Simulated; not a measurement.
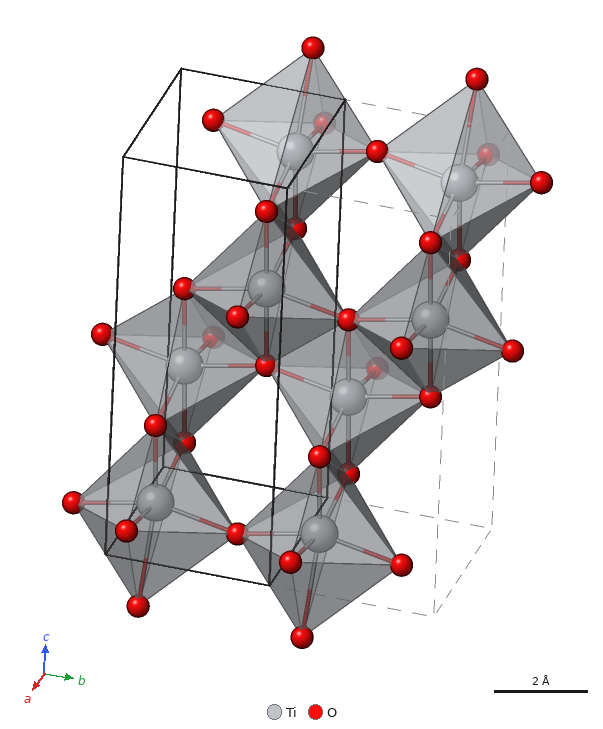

This polyhedral model is shown from a general direction. The conventional unit cell (solid box) is repeated to 1×2×1 cells. Some atoms of the next cells are drawn as well.

- The solid is TiO$_{2}$.
- Space group P2_1/m (No. 11), lattice primitive monoclinic.
- In the cell are 4 Ti, 8 O, which makes 4 formula units.
- Ti is coordinated by six O at about 1.9 to 2.3 Å. The O atoms are each bonded to three Ti at about 1.9 to 2.3 Å. Some metal-metal contacts may not be counted.
- The bonds build a three-dimensional framework.

Provenance: a structure as deposited in the Crystallography Open Database. The cell was then strained or its atoms displaced on purpose. It went into a calculation with the program.

At this level of theory the run's own cell isn't at rest (forces up to 1.1 eV/Å), so its distances can differ from those at equilibrium, the more so the softer the solid.

Run time: a run of the PBEsol single point behind this (12 atoms in its input) took 15 s on 2 threads of Intel Xeon Platinum 8259CL (Skylake/Cascade Lake), with a peak memory of 0.65 GiB. The host was shared, and the program was a development build.
